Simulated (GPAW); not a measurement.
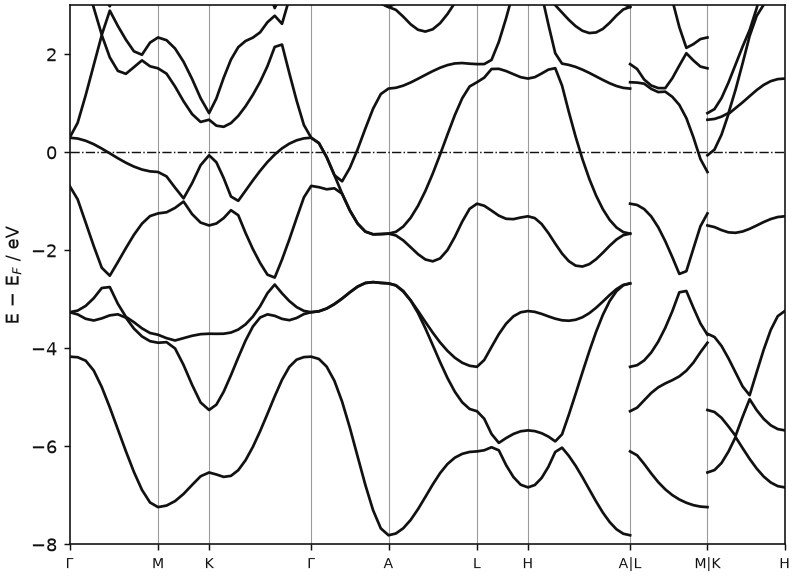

Band structure. Energies are counted from the Fermi level.

Q: Which Bravais lattice do the labels of the path belong to?

A: A hexagonal (primitive) lattice: the path Γ–M–K–Γ–A–L–H–A|L–M|K–H runs through the special points of its Brillouin zone.

Calculation on MoP, space group P-6m2, 2 atoms in the cell; a = 3.223 Å, c = 3.191 Å (hexagonal axes).

Method: PBEsol, PAW data sets generated in the run's folder for this functional, no spin polarisation, no spin-orbit coupling, 10×10×8 k mesh, 600 eV cutoff, Fermi-Dirac smearing of 0.05 eV (GPAW).

Q: Metal, semiconductor or insulator?

A: A metal: 2 bands cross the Fermi level along this path.

Q: Which levels at M lie nearest to the Fermi level?

A: At M the nearest levels lie 0.40 eV below and 1.72 eV above the Fermi level.

The cell is at −3 GPa in this functional. Bands are joined in order of energy, so crossings between the computed points show as kinks or gaps.

Cost: the PBEsol band structure behind this (2 atoms in its input) took 46 s on one thread of Arm Neoverse V1. The host was shared with other jobs, which can slow a run.
